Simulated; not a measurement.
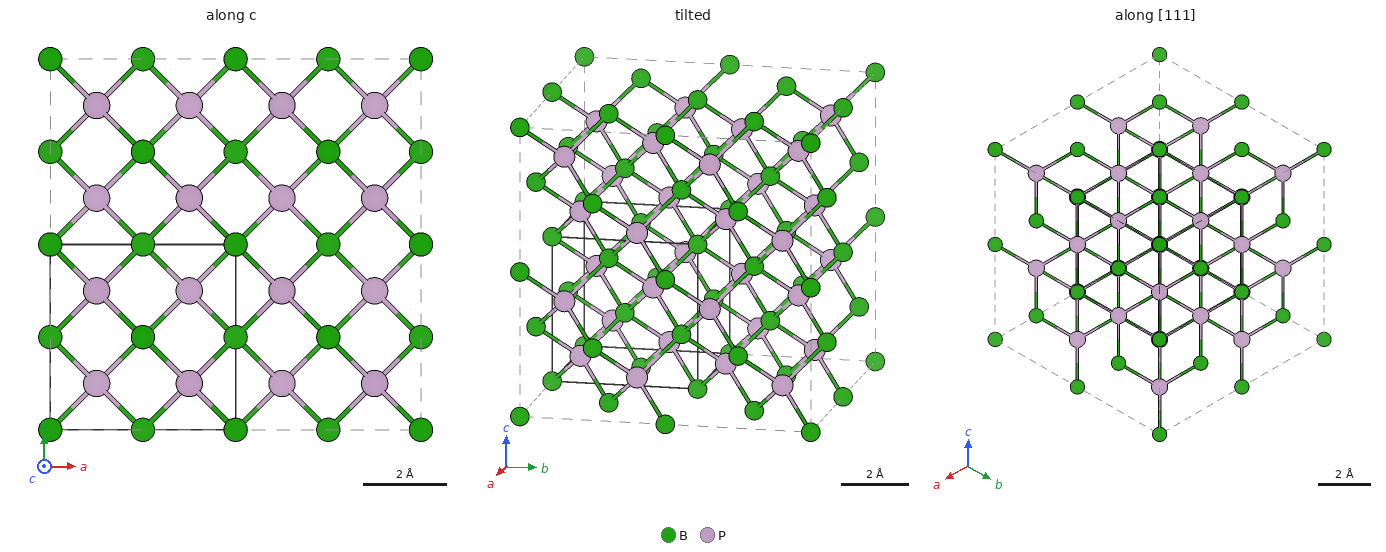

A ball-and-stick rendering, viewed along the c axis, slightly off an axis and along [111]. The drawing covers 2×2×2 cells, and the solid lines enclose one conventional unit cell. Cell: a = 4.483 Å, b = 4.483 Å, c = 4.483 Å, α = 90.00°, β = 90.00°, γ = 90.00°.

Give a description of the structure.

- The structure is one of BP.
- The lattice is face-centred cubic and the space group F-43m (No. 216).
- It belongs to the family called zinc blende (sphalerite type).
- It has 8 atoms to the cell (4 B, 4 P).
- B is coordinated by four P in a tetrahedral arrangement at about 1.9 Å. The coordination shell of P holds four B in a tetrahedral arrangement at about 1.9 Å.
- The bonds build a three-dimensional framework.

Origin of the cell: a structure as deposited in the Crystallography Open Database. The cell was then strained or its atoms displaced on purpose. It went into a calculation with the program.

At this level of theory the cell isn't at rest (compressed, at 8 GPa), so its distances can differ from those at equilibrium, the more so the softer the solid.

Time and hardware: the PBE single point behind this (2 atoms in its input) needed 3.3 s of wall time on one thread (processor not recorded). Launch command: `dft run input.yaml --threads 1 --pin off --max-ram 1331MiB --backend cpu --events-out ev --progress --plain --runs-dir out`. The program was a development build.
